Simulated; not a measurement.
CoO (slab)

The calculation's input:

```
crystal:
  lattice:
    - [3.0160003058, 0.0, 0.0]
    - [0.0, 3.0160003058, 0.0]
    - [0.0, 0.0, 23.3217498647]
  atoms:
    - { symbol: Co, position: [0.5, 0.5, 0.3644666481], spin: 2.73 }
    - { symbol: O, position: [0.0, 0.0, 0.3644666481], spin: 0.35 }
    - { symbol: Co, position: [0.0, 0.0, 0.454822216], spin: 2.73 }
    - { symbol: O, position: [0.5, 0.5, 0.454822216], spin: 0.35 }
    - { symbol: Co, position: [0.5, 0.5, 0.545177784], spin: 2.73 }
    - { symbol: O, position: [0.0, 0.0, 0.545177784], spin: 0.35 }
    - { symbol: Co, position: [0.0, 0.0, 0.6355333519], spin: 2.73 }
    - { symbol: O, position: [0.5, 0.5, 0.6355333519], spin: 0.35 }
basis:
  ecutwfc: 420
kpoints:
  mp_grid: { grid: [10, 10, 1] }
hamiltonian:
  xc: pbe
scf:
  occupations: { method: gaussian, width: 0.1 }
output:
  forces: true
  eigenvalues: true
  populations: true
  write_density: true
  write_potential: true
  elf: true
  volumetric_format: npy
magnetization:
  spin_polarized: true
relax:
  adjacent_minimum: "off"
  f_tol: 0.03
  max_steps: 70
  constraints: [{ sites: [0, 1, 2, 3] }]
efield:
  axis: 3
  dipole_correction: true
  ramp_width: 0.04
```

Run with:

```sh
dft run input.yaml --threads 2 --pin off --max-ram 5120MiB --backend cpu --events-out ev --progress --plain --runs-dir out
```

The fields are those of the run's last geometry, not of the input's.

Relaxed with some atoms held in place (force components of up to 0.5 eV/Å remain on those); the SCF solution may not be the lowest one; the program warned that another magnetic order may lie lower; spin-polarised.

The calculation used DFT PBE, scalar-relativistic, plane waves, PAW.

In a PAW calculation such maps are meaningful between the atoms, not at the nuclei.

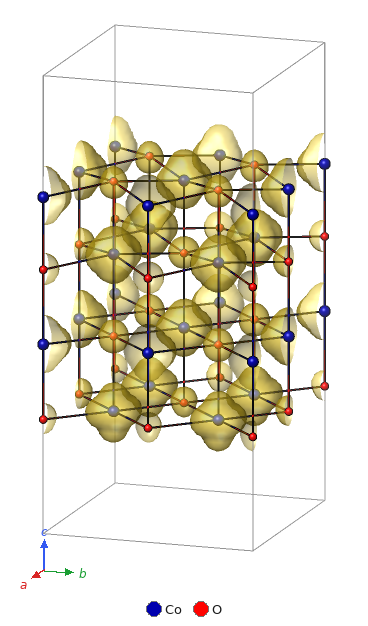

Figure 1. Isosurface of the spin density (up minus down) at +0.3 e/Å³ (yellow), seen slightly off an axis. Sticks mark near contacts.

Q: Describe the spin distribution.

A: The spin density sits on Co: +2.5 μB (×4) in one cell of 8 atoms, with smaller moments on other sites: O (up to +0.36 μB): parallel moments (a ferromagnetic arrangement) in this solution. The cell of the calculation (8 atoms) carries 11.8 μB of net spin moment.

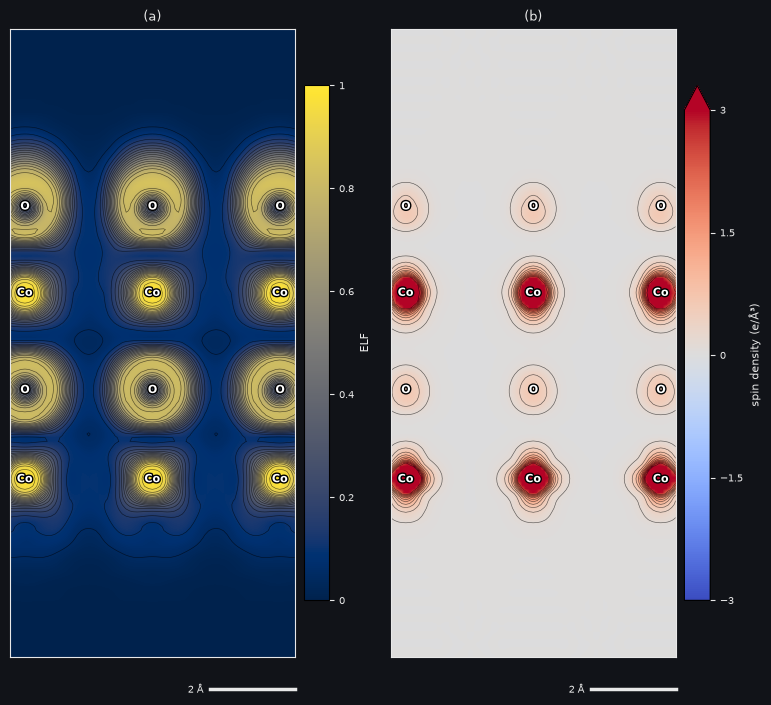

Figure 2. (a) electron localisation function; (b) magnetisation density (up minus down) on the (010) plane of the calculation cell, a cut from vacuum to vacuum.

Q: Read the bonding off the picture.

A: Atoms in the plane: Co and O.
Co–O (2.04 Å): the ELF peaks at about 0.80 in the valence shell of O, 0.6 Å from its nucleus, and is about 0.15 at the midpoint; no localised pair shows between them.
Co–O (2.11 Å): the ELF peaks at about 0.80 in the valence shell of O, 0.6 Å from its nucleus, and is about 0.15 at the midpoint; no localised pair shows between them.
Co–O (2.30 Å): the ELF peaks at about 0.80 in the valence shell of O, 0.6 Å from its nucleus, and drops to about 0.05 between the two atoms: no localised pair shows between them.
The features right at Co lie inside the PAW spheres, where the map follows smoothed inner orbitals and isn't to be read closely.

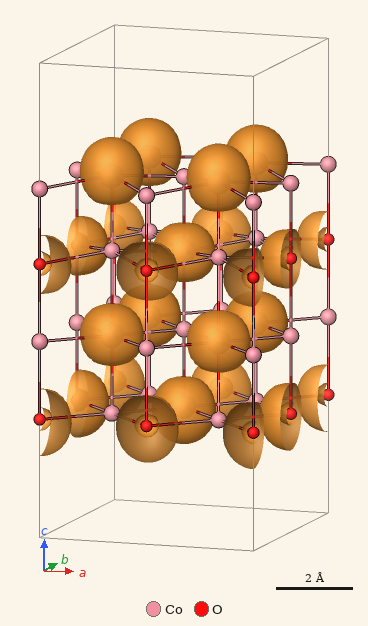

Figure 3. Isosurface of the ELF at 0.65 (orange), seen slightly off an axis. Only the valence region is drawn (cores and ρ < 0.01 e/Å³ removed). Sticks mark near contacts.

Q: Where are the electrons localised?

A: The surface consists of four regions wrapped around O (the valence shell of each), counted in one cell of 8 atoms. Counts are for one cell; the picture repeats the cell along the surface. Profiles from the grid: Co–O (2.09 Å): the ELF peaks at about 0.85 in the valence shell of O, 0.6 Å from its nucleus, and is about 0.15 at the midpoint (no localised pair shows between them).

A run of the PBE relaxation behind this (8 atoms in its input) took 8.7 min (wall time) on 2 threads of Intel Xeon at 2.5 GHz (Skylake/Cascade Lake), with a peak memory of 0.8 GiB. The host was shared, and the program was a development build.
